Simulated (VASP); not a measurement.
## In: 7 runs along one coordinate

System: In (Im-3m, 1 atom in the cell).
Method: Kohn-Sham DFT of a periodic cell, PBEsol, VASP PAW PBE potentials, recommended, no spin polarisation (VASP 6.6.1).

The 7 runs differ only in the geometry, by an even scaling of the cell at fixed fractional positions. The structure derives from a Materials Project entry.

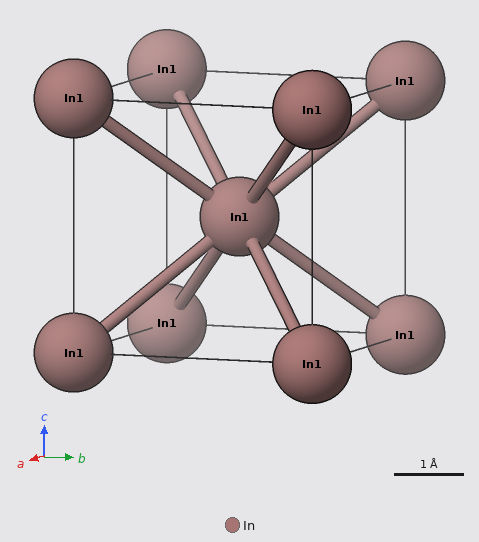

Figure 1. The structure of run 4 (ball-and-stick view of the cell 2 times as large as that of the calculation, set on its symmetry axes, seen slightly off an axis; atoms are numbered from 1 in the order of the input).

## INCAR of run 4
```
SYSTEM = In
  PREC = Accurate
  ENCUT = 520
  EDIFF = 1E-7
  ISMEAR = -1
  SIGMA = 0.05
  LREAL = .FALSE.
  LASPH = .TRUE.
  NELM = 80
  ALGO = Normal
  ISIF = 2
  LWAVE = .FALSE.
  LCHARG = .FALSE.
  GGA = PS
  NBANDS = 12
```

## KPOINTS of run 4
```
Automatic mesh
0
G
  10 10 10
  0 0 0
```

## POSCAR of run 4
```
In
1.0
   -1.8825252400      1.8825252400      1.8825252400
    1.8825252400     -1.8825252400      1.8825252400
    1.8825252400      1.8825252400     -1.8825252400
In
1
Direct
    0.0000000000      0.0000000000      0.0000000000
```

Command:
```bash
cat potpaw_PBE.64/In_d/POTCAR > POTCAR
mpirun -np 1 vasp_std > vasp.out
```

Lattice vectors (Å) and fractional positions of run 4:
```
  -1.882525    1.882525    1.882525
   1.882525   -1.882525    1.882525
   1.882525    1.882525   -1.882525
In  0.000000  0.000000  0.000000
```

Run 3 differs from it as follows:
```diff
-   -1.8825252400      1.8825252400      1.8825252400
-    1.8825252400     -1.8825252400      1.8825252400
-    1.8825252400      1.8825252400     -1.8825252400
+   -1.8698904617      1.8698904617      1.8698904617
+    1.8698904617     -1.8698904617      1.8698904617
+    1.8698904617      1.8698904617     -1.8698904617
```

## Results, with one run withheld

| run | volume per atom (Å³) | free energy per atom, from the lowest run given (meV) | pressure (GPa) |
| --- | --- | --- | --- |
| 1 | 25.085 | 2.59 | 1.18 |
| 2 | 25.618 | 0.00 | 0.22 |
| 3 | 26.152 | ? | ? |
| 4 | 26.686 | 3.49 | −1.37 |
| 5 | 27.220 | 8.91 | −2.04 |
| 6 | 27.753 | 16.44 | −2.63 |
| 7 | 28.287 | 25.84 | −3.16 |

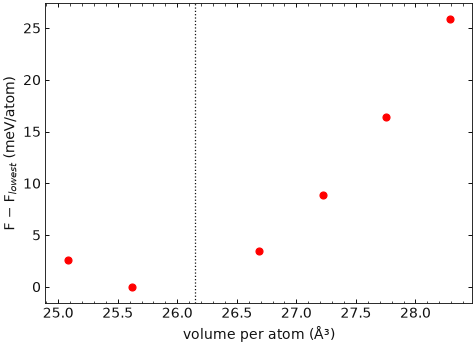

Figure 2. Free energy per atom of the runs given; the dotted line marks run 3.

Fit the runs given and predict run 3.

A cubic polynomial in V^(−2/3) (the Birch–Murnaghan form), fitted to the 6 runs given, misses them by at most 0.01 meV per atom. With x = V^(−2/3) − 0.11184 Å⁻², it reads F = 3.8985 − 3036.6 x + 5.6081e+05 x² + 1.8366e+06 x³ (meV per atom). At run 3 it gives 0.41 meV per atom, and the run itself gives 0.41. The slope of the fit gives a pressure −dF/dV of −0.54 GPa there, and the run prints −0.63 GPa. The two needn't agree exactly: the fit is approximate, and the printed stress carries an error of its own. The fit has its minimum at 25.806 Å³ per atom, where V d²F/dV² gives 41.6 GPa: the bulk modulus at this level, since symmetry fixes the shape and the positions.

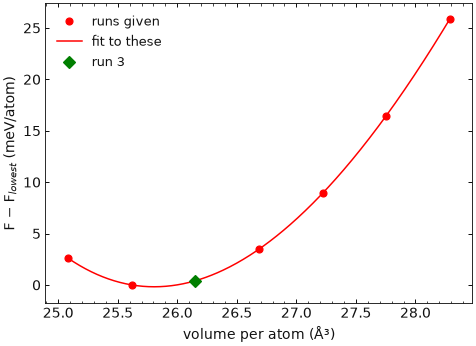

Figure 3. The fit and the withheld run.

## OSZICAR and lines of OUTCAR (run 3)
```
N       E                     dE             d eps       ncg     rms          rms(c)
DAV:   1     0.758645367422E+02    0.75865E+02   -0.62178E+03  1152   0.135E+03
DAV:   2     0.599754178456E+00   -0.75265E+02   -0.73428E+02  1176   0.287E+02
DAV:   3    -0.293560200592E+01   -0.35354E+01   -0.35248E+01  1396   0.627E+01
DAV:   4    -0.301683150121E+01   -0.81229E-01   -0.81210E-01  1440   0.935E+00
DAV:   5    -0.301983607661E+01   -0.30046E-02   -0.30044E-02  1508   0.159E+00    0.225E+00
DAV:   6    -0.298428056835E+01    0.35556E-01   -0.57091E-02  1396   0.492E+00    0.107E+00
DAV:   7    -0.297762651827E+01    0.66541E-02   -0.14875E-02  1460   0.229E+00    0.274E-01
DAV:   8    -0.297698913946E+01    0.63738E-03   -0.83230E-04  1524   0.486E-01    0.245E-02
DAV:   9    -0.297699124521E+01   -0.21058E-05   -0.84329E-06  1672   0.372E-02    0.163E-02
DAV:  10    -0.297699195956E+01   -0.71435E-06   -0.82450E-07  1288   0.976E-03    0.757E-04
DAV:  11    -0.297699197748E+01   -0.17922E-07   -0.11530E-08   876   0.135E-03
   1 F= -.29769920E+01 E0= -.29742551E+01  d E =-.547374E-02
[... from OUTCAR:]
  free energy    TOTEN  =        -2.97699198 eV
  energy without entropy =       -2.97151823  energy(sigma->0) =       -2.97425511
 E-fermi :   7.2845     XC(G=0): -10.4090     alpha+bet :-12.9246
  free  energy   TOTEN  =        -2.9769919775 eV
  energy  without entropy=       -2.9715182336  energy(sigma->0) =       -2.97425511
```

Wall time of the runs: PBEsol single point, 8.6 s; PBEsol equation of state (6 runs), 7.7 to 27 s each. They ran on one MPI rank of Intel Xeon Platinum 8259CL (Skylake/Cascade Lake). This isn't a like-for-like benchmark. The hosts were shared with other jobs.
